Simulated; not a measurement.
# Calculations on W₁₅S₂₈

## 1. Relaxation

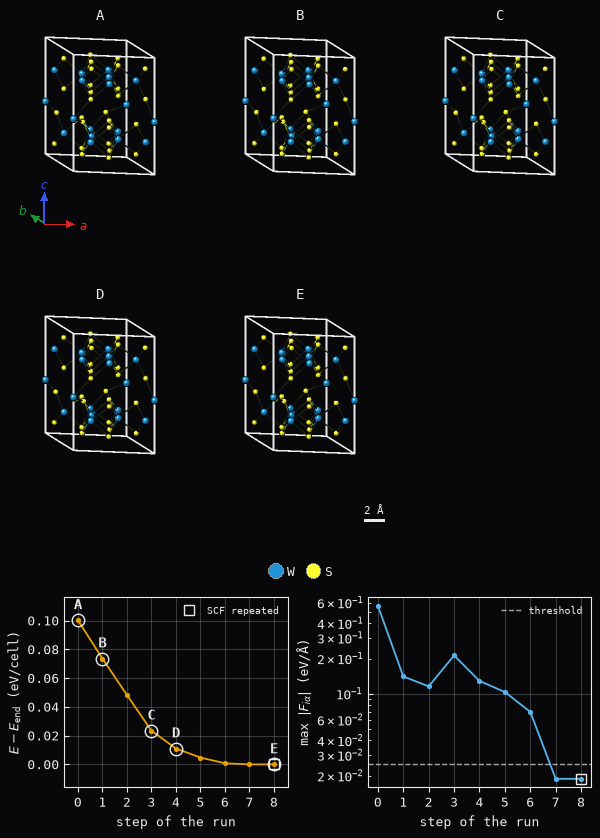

Frames of a relaxation of a defect cell of composition W15S28 (cell charge +1), marked on the history of the run. A ball-and-stick model of the cell of the calculation, seen slightly off an axis.

Case: W interstitial, charge +1, atoms relaxed at the host's cell.

These are results of an electronic-structure code, DFT PBE+D3(BJ), scalar-relativistic, plane waves, PAW, not measurements. (plane-wave cutoff 420 eV; k-point mesh 2 × 2 × 2; occupations gaussian; smearing width 0.01 eV; collinear spin; atoms relaxed in a fixed cell; force threshold 0.025 eV/Å; at most 45 steps)

> Describe the path.

Over 7 accepted moves (8 points after the start) the energy falls by 0.100 eV per cell of the calculation. The largest force component goes from 0.56 to 0.019 eV/Å. 1 step only repeated the SCF at the same geometry. The largest moves, 0.14 Å, are those of S atoms. By element the largest moves are S 0.14 Å, W 0.06 Å. The cell stays as it was. Among the contacts that change: S–W 2.628 → 2.508 Å, S–W 2.527 → 2.600 Å, S–W 2.683 → 2.632 Å, W–W 3.007 → 3.034 Å. Bond angles that change, for instance: S–W–S 135.1° → 139.1°, S–W–S 144.7° → 141.1°, S–W–S 138.5° → 134.9°. Cost: 6.5 min on 4 threads of Arm Neoverse V2 (shared host), peak memory 3.6 GiB. From step 0 to 1: W atoms move most (0.05 Å), energy −26.6 meV per cell of the calculation. From step 1 to 3: S atoms move most (0.07 Å), energy −50.2 meV per cell of the calculation. From step 3 to 4: S atoms move most (0.02 Å), energy −12.4 meV per cell of the calculation. From step 4 to 8: S atoms move most (0.04 Å), energy −11.1 meV per cell of the calculation.

```json
{"step": "0", "E − E(0), meV/atom": "0.00", "largest force component, eV/Å": "0.5642", "note": ""}
{"step": "1", "E − E(0), meV/atom": "-0.62", "largest force component, eV/Å": "0.1407", "note": ""}
{"step": "2", "E − E(0), meV/atom": "-1.21", "largest force component, eV/Å": "0.1157", "note": ""}
{"step": "3", "E − E(0), meV/atom": "-1.79", "largest force component, eV/Å": "0.2126", "note": ""}
{"step": "4", "E − E(0), meV/atom": "-2.08", "largest force component, eV/Å": "0.1288", "note": ""}
{"step": "5", "E − E(0), meV/atom": "-2.22", "largest force component, eV/Å": "0.1035", "note": ""}
{"step": "6", "E − E(0), meV/atom": "-2.31", "largest force component, eV/Å": "0.0701", "note": ""}
{"step": "7", "E − E(0), meV/atom": "-2.33", "largest force component, eV/Å": "0.0188", "note": ""}
{"step": "8", "E − E(0), meV/atom": "-2.33", "largest force component, eV/Å": "0.0188", "note": "same geometry, SCF repeated"}
```

Limits of the set-up: the k-point mesh may be coarse for a cell with partly filled bands; the periodic images lie only 8.3 Å apart, so the values are limited by the cell's size; the cell is charged, on a uniform background, and energies carry no finite-size correction.

## 2. Relaxation

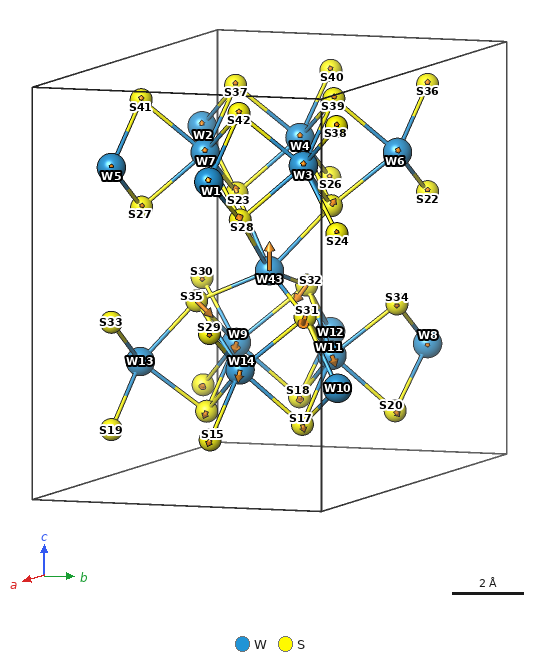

A relaxation of a defect cell of composition W$_{15}$S$_{28}$ (cell charge +3). The starting structure is drawn; orange arrows show the displacements, magnified 2 times.

Style: ball-and-stick. Shown: the cell of the calculation (origin shifted), from a free direction.

Case: W interstitial, charge +3, atoms relaxed at the host's cell.

Level of theory: DFT PBE+D3(BJ), scalar-relativistic, plane waves, PAW. Settings: plane-wave cutoff 420 eV; k-point mesh 2 × 2 × 2; occupations gaussian; smearing width 0.01 eV; collinear spin; atoms relaxed in a fixed cell; force threshold 0.025 eV/Å; at most 45 steps.

**What happened in the run?**

Over 6 accepted moves (7 points after the start) the energy falls by 1.014 eV per cell of the calculation. The largest force component goes from 0.87 to 0.013 eV/Å. 1 step only repeated the SCF at the same geometry. A W atom moves most: 0.44 Å along +c. By element the largest moves are W 0.44 Å, S 0.35 Å. The cell doesn't change. Near-neighbour distances that change, for instance: W–W 3.077 → 3.638 Å, S–W 2.591 → 2.413 Å, S–W 2.259 → 2.413 Å, W–W 3.085 → 3.189 Å. Among the angles between lasting bonds that change: S–W–S 156.1° → 179.9°, W–S–W 155.5° → 179.0°, S–W–S 105.4° → 82.2°. Cost: 5.8 min on 4 threads of Arm Neoverse V2, on a shared host, peak memory 3.6 GiB.

Limits of the set-up: the periodic images lie only 8.3 Å apart, so the values are limited by the cell's size; the cell is charged, on a uniform background, and energies carry no finite-size correction.

## 3. Defect

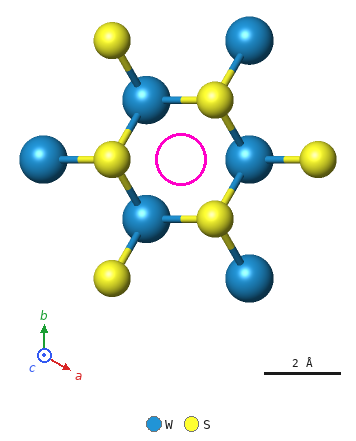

Perfect WS2. Style: ball-and-stick. Shown: the atoms within 4.6 Å of one point, in a slice 4.2 Å thick across the line of sight, along the c axis.

The calculation used DFT PBE+D3(BJ), scalar-relativistic, plane waves, PAW. Set-up: plane-wave cutoff 420 eV; k-point mesh 2 × 2 × 2; occupations gaussian; smearing width 0.01 eV; no spin polarisation. The cell is small and the k-mesh coarse, so the numbers are rough. The axes drawn are those of the host's conventional cell.

An extra tungsten atom is put between the host's atoms (an interstitial) at the ringed place, in charge state 0. The supercell has 42 sites, and the atoms are relaxed at the host's cell.

How do the neighbours respond?

The W atom starts at a place that has, in the undisturbed host, about 3 W at 1.95 Å, 3 S at 2.02 Å around it and ends with 3 S at 2.23 Å. Of the host's atoms, a sulfur atom moves furthest from its site, by 0.32 Å. The W atom itself moves about 1.77 Å from where it was put, the exact value depending on how a shift of the host is counted. Relaxing the atoms from the host's sites lowers the energy by 23.84 eV. At a tolerance of 0.02 Å the relaxed supercell has space group P3.

The relaxed defect, seen from the same direction:

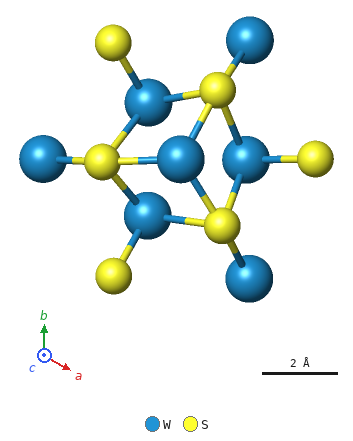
